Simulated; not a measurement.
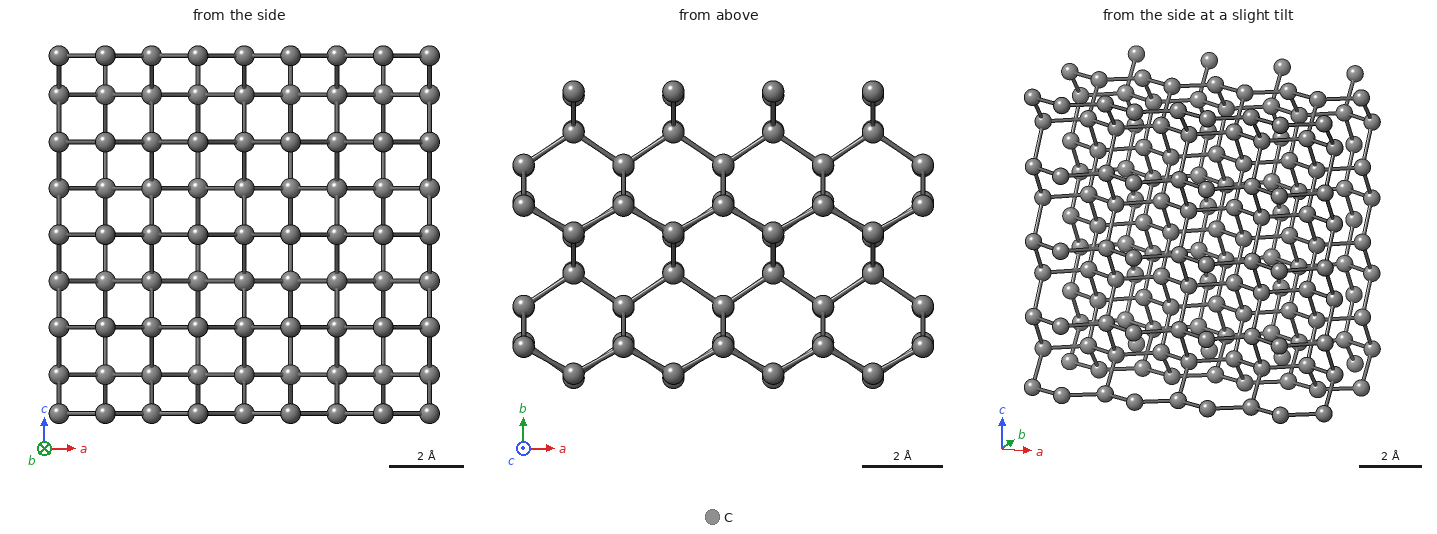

A ball-and-stick picture of a periodic slab, seen from the side, from above and from the side at a slight tilt. The surface normal points up in side views; the vacuum is left out. 4×2 cells are drawn in the plane, with atoms at the edges repeated.

The cell holds 18 C. The slab was cut from bulk C (Fd-3m).

**Give the thickness from the bottom atom to the top atom.**

About 10 Å from the lowest to the highest atom.

**What is the stacking of atomic planes, top to bottom?**

Nine planes: C / C / C / C / C / C / C / C / C.

**Give the Miller indices of the face.**

(1 1 0).

Level of theory and settings: unnamed code, DFT PBEsol, scalar-relativistic, plane waves, PAW, an energy cutoff of 420 eV, 11×8×1 k-mesh, Gaussian smearing of 0.05 eV, no spin polarisation.

**What is the work function on either side?**

5.35 eV on both faces.

The cell started as a structure as deposited in the Crystallography Open Database, from which, or from its relaxed cell, a slab was cut. The atoms were relaxed in a fixed cell with DFT PBEsol, scalar-relativistic, plane waves, PAW.

The PBEsol relaxation behind this (18 atoms in its input) took 49 s (wall time) on 2 threads of AMD EPYC 9R45 (Zen 5), with a peak memory of 0.7 GiB. Launch command: `dft run input.yaml --threads 2 --pin off --max-ram 5120MiB --backend cpu --events-out ev --progress --plain --runs-dir out`. The host was shared, so the time is rough. The program was a development build.
